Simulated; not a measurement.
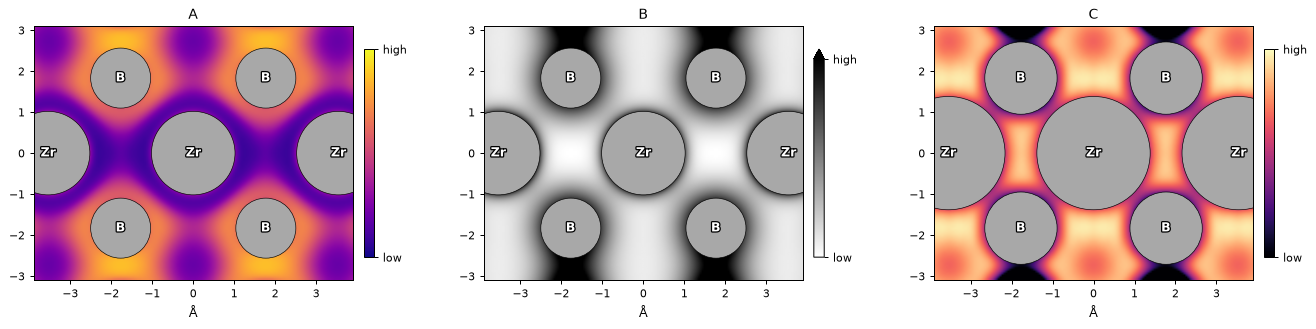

ZrB₂: 3 fields on the (110) plane of the conventional cell, with unlabelled colour scales. Grey discs cover the atomic cores.

Space group P6/mmm; a cell that goes back to a database of computed crystals (as listed there, or changed since), not necessarily the ambient phase.

Theory: DFT PBE, scalar-relativistic, plane waves, PAW.

```yaml
crystal:
  lattice:
    - [3.17098, 0.00000, 0.00000]
    - [-1.58549, 2.74615, 0.00000]
    - [0.00000, 0.00000, 3.54223]
  atoms:
    - { symbol: Zr, position: [0.00000, 0.00000, 0.00000] }
    - { symbol: B, position: [0.33333, 0.66667, 0.50000] }
    - { symbol: B, position: [0.66667, 0.33333, 0.50000] }
```

> Match the panels to the quantities (electron localisation function, electrostatic potential energy of an electron and valence pseudo-density).

Panel A: electron localisation function. Panel B: valence pseudo-density. Panel C: electrostatic potential energy of an electron (low next to the atoms, rising into the space between them). From the grid: Zr–B (2.55 Å): ρ at the midpoint is about 0.3 e/Å³; the ELF peaks at about 0.60 in the valence shell of B, 0.8 Å from its nucleus, and is about 0.15 at the midpoint.

A run of the PBE cell relaxation behind this (3 atoms in its input) needed 7.5 s of wall time on 4 threads of Arm Neoverse V2, with a peak memory of 0.43 GiB. Command: `dft run input.yaml --threads 4 --pin off --max-ram 8192MiB --backend cpu --events-out ev --progress --plain --runs-dir out`. The host was shared, and the program was a development build.
